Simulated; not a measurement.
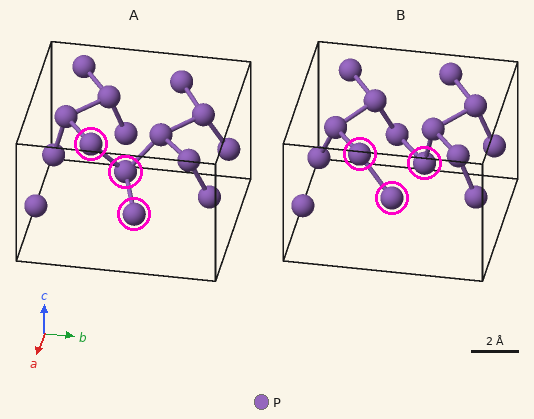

The two relaxed end points of a path for a defect cell of composition P with a P vacancy (15 atoms in the cell). A ball-and-stick model of the simulation cell (origin moved), seen from a free direction. The atoms that move most are ringed. Bonds to atoms that aren't drawn are left out.

Method: DFT, PAW plane waves, PBE.

Input
```yaml
crystal:
  lattice:
    - [-6.68865, 0.0, -3.2e-07]
    - [0.0, -8.85084, 0.0]
    - [1.67216225, 0.0, 5.30444208]
  atoms:
    - { symbol: P, position: [0.04797313, 0.45405924, 0.19449666] }
    - { symbol: P, position: [0.29959365, 0.29607945, 0.19039083] }
    - { symbol: P, position: [0.45318948, 0.04110539, 0.80709973] }
    - { symbol: P, position: [0.2011496, 0.2074992, 0.80291435] }
    - { symbol: P, position: [0.04722721, 0.95318785, 0.19649997] }
    - { symbol: P, position: [0.29797712, 0.79511195, 0.19937257] }
    - { symbol: P, position: [0.44905035, 0.54234786, 0.80461464] }
    - { symbol: P, position: [0.19958979, 0.70505876, 0.80257541] }
    - { symbol: P, position: [0.55036001, 0.45374153, 0.19891141] }
    - { symbol: P, position: [0.79993275, 0.29879211, 0.20297729] }
    - { symbol: P, position: [0.94945121, 0.04435152, 0.80597444] }
    - { symbol: P, position: [0.54934179, 0.95318512, 0.19889851] }
    - { symbol: P, position: [0.79620632, 0.7968172, 0.19159358] }
    - { symbol: P, position: [0.95325987, 0.54934775, 0.80431841] }
    - { symbol: P, position: [0.69881926, 0.69989384, 0.79749752] }
kpoints:
  mp_grid: { grid: [2, 2, 3] }
magnetization:
  spin_polarized: false
scf:
  occupations: { method: fermi_dirac, width: 0.1 }
hamiltonian:
  pseudopotentials: { kind: paw }
  xc: pbe
basis:
  ecutwfc: 420
neb:
  images: 3
  relax_end_points: true
  climbing: true
  f_tol: 0.1
  max_iterations: 40
  order_check: false
  final_atoms:
    - { symbol: P, position: [0.04797313, 0.45405924, 0.19449666] }
    - { symbol: P, position: [0.29959365, 0.29607945, 0.19039083] }
    - { symbol: P, position: [0.45318948, 0.04110539, 0.80709973] }
    - { symbol: P, position: [0.2011496, 0.2074992, 0.80291435] }
    - { symbol: P, position: [0.04722721, 0.95318785, 0.19649997] }
    - { symbol: P, position: [0.29797712, 0.79511195, 0.19937257] }
    - { symbol: P, position: [0.44905035, 0.54234786, 0.80461464] }
    - { symbol: P, position: [0.19958979, 0.70505876, 0.80257541] }
    - { symbol: P, position: [0.55036001, 0.45374153, 0.19891141] }
    - { symbol: P, position: [0.79993275, 0.29879211, 0.20297729] }
    - { symbol: P, position: [0.70060361, 0.20575542, 0.80835822] }
    - { symbol: P, position: [0.54934179, 0.95318512, 0.19889851] }
    - { symbol: P, position: [0.79620632, 0.7968172, 0.19159358] }
    - { symbol: P, position: [0.95325987, 0.54934775, 0.80431841] }
    - { symbol: P, position: [0.69881926, 0.69989384, 0.79749752] }
```

Command:
```bash
dft run input.yaml --threads 4 --pin off --max-ram 8192MiB --backend cpu --events-out ev --progress --plain --runs-dir out
```

### Predict the minimum-energy path and its barrier.

The two ends have the same energy, and the highest point, image 2, lies 0.43 eV above the start. A P atom travels furthest, 1.77 Å from end to end, along [−2 1 −1], on a path that bends up to 0.17 Å away from the straight line. At the highest image its nearest neighbour (P) is 2.23 Å away, against 2.29 Å at the start, and the surrounding atoms stand up to 0.42 Å off the mean of their end positions. Breaking: 2 P–P (2.29–2.37 → 3.10–3.78 Å). Forming: 2 P–P (3.11–3.56 → 2.21–2.36 Å). The band converged in 10 iterations. The largest component of the band force went from 0.75 to 0.021 eV/Å. The climbing image converged on the top of the path. Its curvatures weren't checked. The force threshold of 0.1 eV/Å is loose, so the barrier is approximate.

Energies of the converged images:

```
image  path (Å)  E (eV)
    0      0.00   0.000
    1      1.00   0.048
    2      2.00   0.425
    3      2.58   0.227
    4      3.15   0.000
```

The geometry at the top of the path:

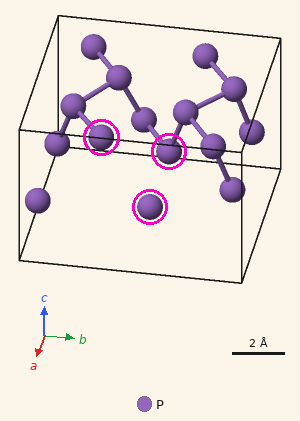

Limits of the set-up: the k-point mesh may be coarse for a cell with partly filled bands; the periodic images lie only 5.6 Å apart, so the values are limited by the cell's size.

The run took 2.4 min on 4 threads of Intel(R) Xeon(R) Platinum 8488C (Sapphire Rapids) (shared host), peak memory 1 GiB.
